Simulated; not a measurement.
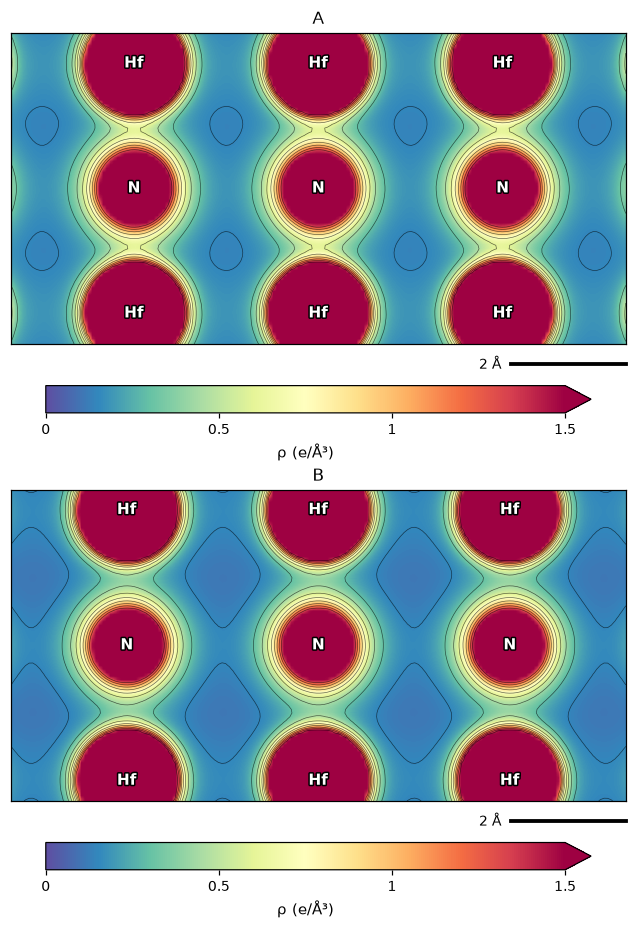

HfN. The valence electron density of two cells that differ in size and shape, on the (101̄) plane of each (indices in the axes of the calculation cell), at one length scale and on one colour scale; one has 11.0 and the other 13.0 Å³ an atom.

Method: DFT PBE, scalar-relativistic, plane waves, PAW.

The larger cell:

```
Hf N
1.0
     0.00000    2.34936    2.34936
     2.34936    0.00000    2.34936
     2.34936    2.34936    0.00000
Hf N
1 1
Direct
  0.00000 0.00000 0.00000
  0.50000 0.50000 0.50000
```

The smaller cell: a = 3.197 Å, b = 3.197 Å, c = 3.067 Å, α = 61.34°, β = 61.34°, γ = 57.32°.

Q: Which panel shows the smaller cell, and what does the compression change?

A: Panel A is the smaller cell, by 15 % in volume. From the larger cell to the smaller, the shortest Hf–N contact goes from 2.35 to 2.17 Å, and the density at its midpoint from 0.42 to 0.64 e/Å³; the pressure goes from −21 to 23 GPa.

Run times: of two timed runs behind this (PBE single point; inputs of 2 atoms), the shorter took 7.2 s of wall time and the longer 15 s, on one thread of Arm Neoverse V1. The hosts were shared, and the program was a development build.
